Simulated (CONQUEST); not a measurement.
# A series of single points on CaRh₂P₂

System: CaRh₂P₂ (I4/mmm, 10 atoms in the cell).
Method: Kohn-Sham DFT of a periodic cell, PBE, PseudoDojo NC PBE, no spin polarisation (CONQUEST 1.3).

The 7 runs differ only in the geometry, by an even scaling of the cell at fixed fractional positions. The structure derives from a Materials Project entry.

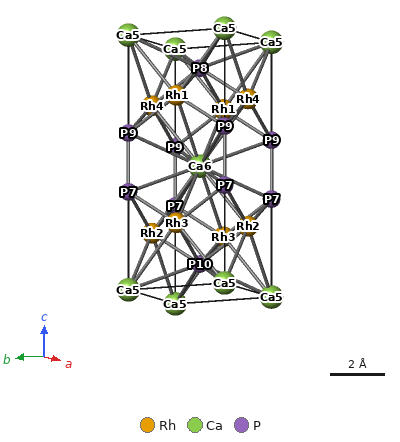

Figure 1. The structure of run 4 (ball-and-stick view of the cell of the calculation, seen at an oblique angle; atoms are numbered from 1 in the order of the input).

### Input of run 4
```
IO.Title CaP2Rh2
IO.Coordinates coords.dat
IO.FractionalAtomicCoords T
IO.Iprint 2
IO.Iprint_init 1
General.NumberOfSpecies 3
General.PseudopotentialType hamann
AtomMove.TypeOfRun static
AtomMove.FullStress T
Grid.PointsAlongX 40
Grid.PointsAlongY 40
Grid.PointsAlongZ 96
DM.SolutionMethod diagon
Diag.MPMesh T
Diag.GammaCentred T
Diag.MPMeshX 7
Diag.MPMeshY 7
Diag.MPMeshZ 3
Diag.kT 0.00183747
minE.SCTolerance 1e-6
SC.MaxIters 100
IO.AtomChargeOutput T
%block ChemicalSpeciesLabel
1 102.910 Rh
2 40.080 Ca
3 30.970 P
%endblock
```

Command:
```bash
OMP_NUM_THREADS=1 Conquest
```

Lattice vectors (Å) and fractional positions of run 4:
```
   4.015553    0.000000    0.000000
   0.000000    4.015553    0.000000
   0.000000    0.000000    9.667438
Rh  0.000000  0.500000  0.750000
Rh  0.500000  0.000000  0.250000
Rh  0.000000  0.500000  0.250000
Rh  0.500000  0.000000  0.750000
Ca  0.000000  0.000000  0.000000
Ca  0.500000  0.500000  0.500000
P   0.000000  0.000000  0.384466
P   0.500000  0.500000  0.884466
P   0.000000  0.000000  0.615534
P   0.500000  0.500000  0.115534
```

Run 5 has the same physical settings and fractional positions; its lattice vectors (Å) are:
```
   4.042147    0.000000    0.000000
   0.000000    4.042147    0.000000
   0.000000    0.000000    9.731463
```

### Results, with one run withheld

```csv
run,volume per atom (Å³),"free energy per atom, from the lowest run given (meV)",pressure (GPa)
1,14.653,75.85,17.76
2,14.965,45.89,13.03
3,15.277,23.81,9.57
4,15.588,8.93,5.76
5,15.900,?,?
6,16.212,0.00,−0.75
7,16.524,3.65,−2.99
```

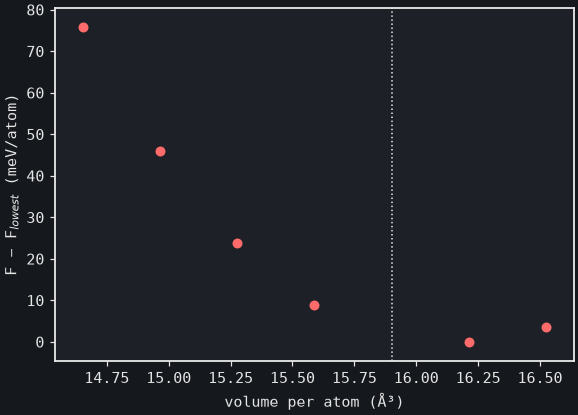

Figure 2. Free energy per atom of the runs given; the dotted line marks run 5.

Fit the runs given and predict run 5.

A cubic polynomial in V^(−2/3) (the Birch–Murnaghan form), fitted to the 6 runs given, misses them by at most 0.28 meV per atom. With x = V^(−2/3) − 0.16077 Å⁻², it reads F = 12.076 + 5913.2 x + 6.9929e+05 x² − 5.4993e+05 x³ (meV per atom). At run 5 it gives 1.39 meV per atom, and the run itself gives 1.20. The slope of the fit gives a pressure −dF/dV of 2.38 GPa there, and the run prints 2.29 GPa. The two needn't agree exactly: the fit is approximate, and the printed stress carries an error of its own. The fit has its minimum at 16.142 Å³ per atom, where V d²F/dV² gives 153 GPa. Cell shape and fractional positions are held, so this is the stiffness under even scaling; the relaxed bulk modulus wasn't computed.

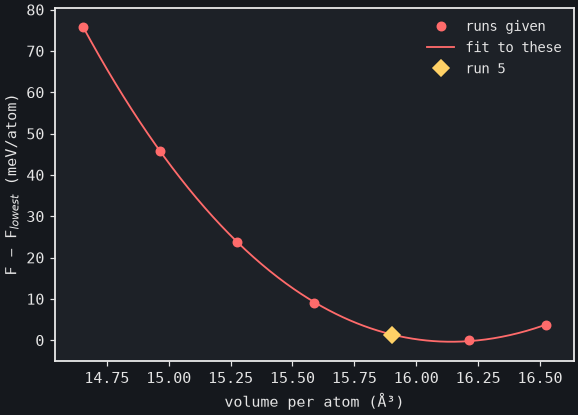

Figure 3. The fit and the withheld run.

### Some lines of the output (run 5)
```
[...]
          DFT Total Energy                 :      -574.530708880634620 Ha
          Free Energy (E-TS)               :      -574.565501401767051 Ha
          DFT Total Energy                 :      -574.563284628122119 Ha
          Free Energy (E-TS)               :      -574.565382457589521 Ha
          DFT Total Energy                 :      -574.563445333538994 Ha
          Free Energy (E-TS)               :      -574.565373705803154 Ha
          DFT Total Energy                 :      -574.563449986051864 Ha
          Free Energy (E-TS)               :      -574.565373162643368 Ha
          DFT Total Energy                 :      -574.563449520413315 Ha
          Free Energy (E-TS)               :      -574.565372896976442 Ha
          DFT Total Energy                 :      -574.563448971514958 Ha
      | Free Energy as E-TS      =      -574.565372896976442 Ha
      |* DFT total energy        =      -574.563448971514958 Ha
    force: Average pressure:      2.29445015 GPa
```

Notes: With a small basis of atomic orbitals these values can differ much from converged plane-wave results.

Time and hardware: 7 timed runs behind this (PBE equation of state) took 3.5 to 3.8 min of wall time each (median 3.6 min), on one thread of Intel Xeon Platinum 8488C (Sapphire Rapids). The hosts were shared with other jobs.
